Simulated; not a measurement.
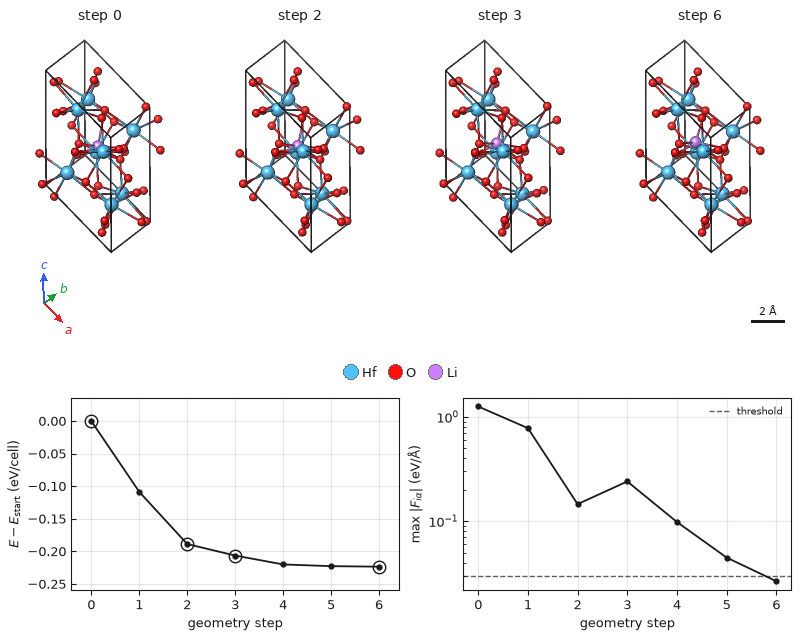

Frames of a relaxation of a defect cell of composition LiHf8O16 (cell charge +1), marked on the history of the run. Style: ball-and-stick. Shown: the cell of the calculation (origin shifted), slightly off an axis.

Method: DFT PBE, scalar-relativistic, plane waves, PAW. Set-up: plane-wave cutoff 420 eV; k-point mesh 2 × 2 × 2; occupations gaussian; smearing width 0.02 eV; mesh shifted by (0.5, 0.5, 0.5); no spin polarisation; atoms relaxed in a fixed cell; force threshold 0.03 eV/Å; at most 40 steps.

Question: Describe the path.

Answer: The largest move is that of the Li atom, 0.31 Å along [−2 0 1]. Largest moves by element: Li 0.31 Å, O 0.10 Å, Hf 0.09 Å. The cell stays as it was. Near-neighbour distances that change, for instance: Li–O 2.265 → 2.034 Å, Li–O 2.017 → 2.237 Å, Hf–Li 2.945 → 2.777 Å, Li–O 2.095 → 2.244 Å. Among the angles between lasting bonds that change: O–Li–O 162.0° → 144.3°, O–Li–O 114.2° → 130.1°, O–Li–O 159.3° → 144.0°. The energy falls by 0.223 eV per cell of the calculation in 6 geometry steps. Largest force component: 1.3 eV/Å at the start, 0.027 eV/Å at the end. From step 0 to 2: an O atom moves most (0.08 Å), energy −0.189 eV per cell of the calculation. From step 2 to 3: the Li atom moves most (0.18 Å), energy −17.7 meV per cell of the calculation. From step 3 to 6: the Li atom moves most (0.12 Å), energy −17.1 meV per cell of the calculation.

Limits of the set-up: the periodic images lie only 6.8 Å apart, so the values are limited by the cell's size; the cell is charged, on a uniform background, and energies carry no finite-size correction.

The PBE relaxation behind this (25 atoms in its input) took 43 s of wall time on 8 threads of Arm Neoverse V2, with a peak memory of 1.3 GiB. Launch command: `dft run input.yaml --threads 8 --pin off --max-ram 16384MiB --backend cpu --events-out ev --progress --plain --runs-dir out`. The host was shared, so the time is rough. The program was a development build.
